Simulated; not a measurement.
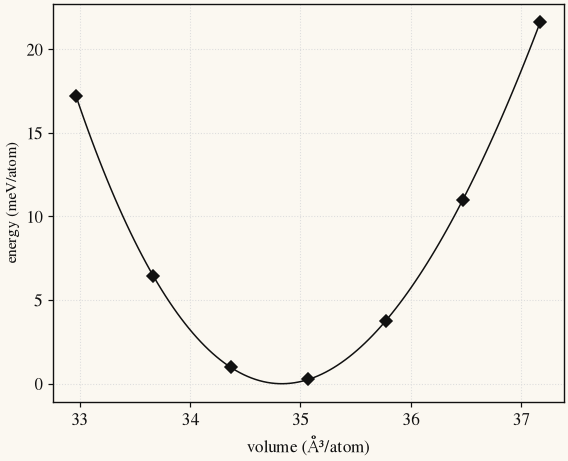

The figure shows the energy against volume for Bi, space group R-3m (No. 166).

Starting cell:
```yaml
crystal:
  lattice:
    - [2.26750, 1.30914, 3.93800]
    - [-2.26750, 1.30914, 3.93800]
    - [0.00000, -2.61828, 3.93800]
  atoms:
    - { symbol: Bi, position: [0.76600, 0.76600, 0.76600] }
    - { symbol: Bi, position: [0.23400, 0.23400, 0.23400] }
```

Calculation: all-electron LAPW DFT, no spin polarisation; energies at scaled volumes of the given cell, shape and fractions fixed, counted from the fit's minimum, third-order Birch-Murnaghan fit. Level: PBEsol.

```tsv
setting	value
k mesh	7×7×7
occupations	Fermi–Dirac
smearing width	0.05 eV
potentials	all electron LAPW, scalar relativistic
program settings	basis error eV/atom 0.0005
```

From this curve and the settings, what does the calculation give for the pressure at the same points?

The pressure falls from 3.12 GPa at volume 32.97 Å³/atom to −2.78 GPa at 37.17 Å³/atom, and changes sign near 34.84 Å³/atom.

| volume (Å³/atom) | pressure (GPa) |
| --- | --- |
| 32.97 | 3.12 |
| 33.67 | 1.83 |
| 34.37 | 0.69 |
| 35.07 | −0.33 |
| 35.77 | −1.24 |
| 36.47 | −2.06 |
| 37.17 | −2.78 |

Note: spin-orbit coupling left out, heavy elements; the atomic fractions, and in a volume scan the shape, are frozen while scaling, which makes layered, chain and framework solids too stiff.

Timing: a run of the PBEsol equation of state behind this (2 atoms in its input) took 2.2 min (wall time) on one thread of Arm Neoverse V2. The host was shared with other jobs. The program was a development build.
